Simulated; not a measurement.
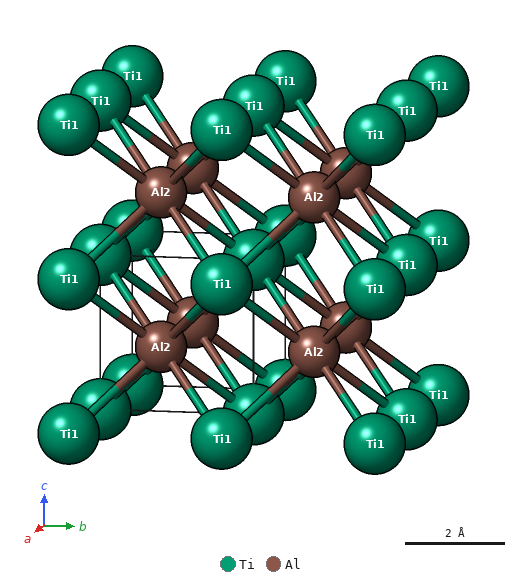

Reference structure: a symmetric starting cell of TiAl. The picture is a ball-and-stick view of the cell of the calculation, repeated 2 × 2 × 2 with one cell outlined, seen slightly off an axis.

Computed with an electronic-structure code, DFT PBE, scalar-relativistic, plane waves, PAW. (plane-wave cutoff 420 eV; k-point mesh 12 × 12 × 12; occupations gaussian; smearing width 0.1 eV; no spin polarisation)

Change: The cell is strained by +6.8 % along [1 −1 −1] and +3.8 % across it (volume +15.2 %), the atoms keeping their fractional coordinates. No relaxation follows. The starting cell wasn't computed here and needn't be at equilibrium, so pressure and forces aren't due to the change alone.

**Predict the response.**

Some distances before and after: Al–Ti 2.753 → 2.868 to 2.941 Å. The space group (tolerance 0.01 Å) goes from Pm-3m (No. 221) to R-3m (No. 166). The pressure is −11.3 GPa (not all of it need come from the change, since the unchanged cell can be under pressure at this level too). The principal stresses (compression positive) are −12.3 GPa along [1 −1 −1] and −10.8 GPa across it. All forces vanish by symmetry.

The changed structure in the same view:

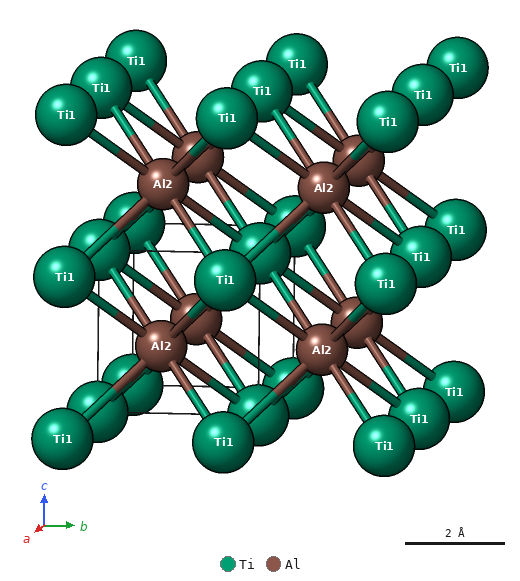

Timing: the PBE single point behind this (2 atoms in its input) took 4.3 s of wall time on one thread (processor not recorded). Launch command: `dft run input.yaml --threads 1 --pin off --max-ram 1331MiB --backend cpu --events-out ev --progress --plain --runs-dir out`. The program was a development build.
